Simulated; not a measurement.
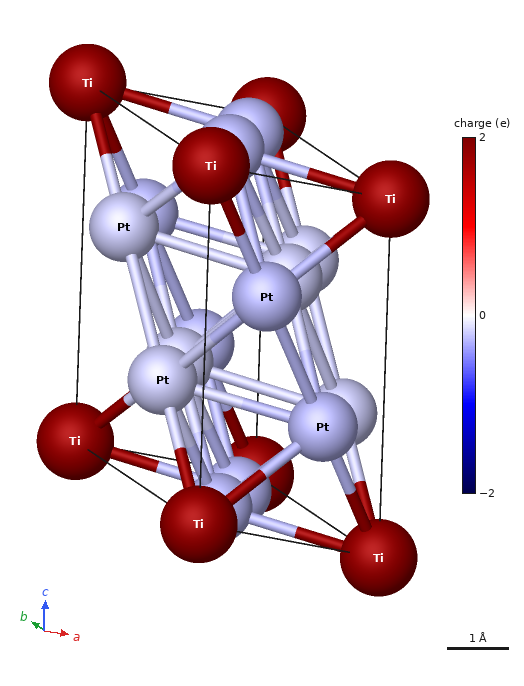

The crystal in a ball-and-stick representation, seen slightly off an axis. The parallelepiped is the simulation cell. The atoms of this TiPt₈ cell are coloured by their Bader charge.

Calculation details: unnamed code, DFT, PAW plane waves, HSE06; a basis cut at 420 eV, k-points on a 4×4×4 grid, Fermi-Dirac smearing of 0.15 eV, no spin polarisation.

> Give the charges by element.

Most positive: Ti; most negative: Pt. Charges: about Ti +1.8 e; Pt -0.3 to -0.2 e.

The geometry is that of a structure as deposited in the Crystallography Open Database, scaled to 101.4 % of the listed volume, without relaxation. A calculation with the program used it as input.

At this level of theory the cell isn't at rest (force components up to 0.8 eV/Å), so its distances can differ from those at equilibrium, the more so the softer the solid.

Time and hardware: the run behind this (9 atoms in its input) needed 3.4 min of wall time on 2 threads (processor not recorded). The program was a development build.
